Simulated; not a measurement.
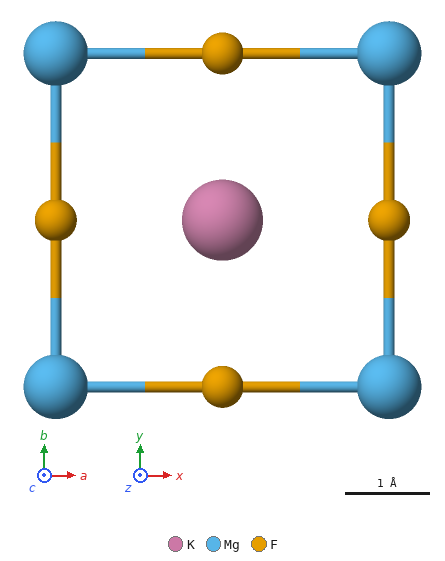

Solid KMgF3 (Pm-3m): the cell is strained in shear in the xy plane, with the atoms kept at their fractional coordinates. x, y and z are the Cartesian axes of the input. The picture shows the reference cell. A ball-and-stick model of the cell of the calculation, seen along the c axis.

Level of theory: DFT LDA, scalar-relativistic, plane waves, PAW. (plane-wave cutoff 420 eV; k-point mesh 6 × 6 × 6; occupations gaussian; smearing width 0.05 eV; no spin polarisation). Energies (free energies at the smearing named) are counted from the cell as listed in its source, which wasn't relaxed.

```
K Mg F
1.0
     3.98590    0.00000    0.00000
     0.00000    3.98590    0.00000
     0.00000    0.00000    3.98590
K Mg F
1 1 3
Direct
  0.50000 0.50000 0.50000
  0.00000 0.00000 0.00000
  0.50000 0.00000 0.00000
  0.00000 0.50000 0.00000
  0.00000 0.00000 0.50000
```

Give the energy at each point (the strain: −0.0200, −0.0150, −0.0100, −0.0050, 0.0000, 0.0025, 0.0050, 0.0075, 0.0100, 0.0125, 0.0150, 0.0175, 0.0200).

```
engineering shear strain  ΔE (meV/atom)
                 −0.0200           0.69
                 −0.0150           0.39
                 −0.0100           0.19
                 −0.0050           0.04
                  0.0000           0.00
                  0.0025           0.03
                  0.0050           0.04
                  0.0075           0.10
                  0.0100           0.19
                  0.0125           0.28
                  0.0150           0.39
                  0.0175           0.53
                  0.0200           0.69
```

Points that are alike by symmetry were computed once.

Of the computed points the lowest is at the strain 0.00, 0.00 meV/atom. The end points stand at 0.69 meV/atom (−0.02) and 0.69 meV/atom (0.02). The unrelaxed reference is under a pressure of −4.5 GPa. The distortion takes the space group from Pm-3m to Cmmm. At the strain −0.02 the cell of the drawing goes γ 90.0° → 91.1°.

Time and hardware: 9 of the runs behind this (LDA single point; inputs of 5 atoms) needed 1.6 to 3.3 s of wall time each (median 3 s), on one thread (processor not recorded). Launch command: `dft run input.yaml --threads 1 --pin off --max-ram 1228MiB --backend cpu --events-out ev --progress --plain --runs-dir out`. The program was a development build.
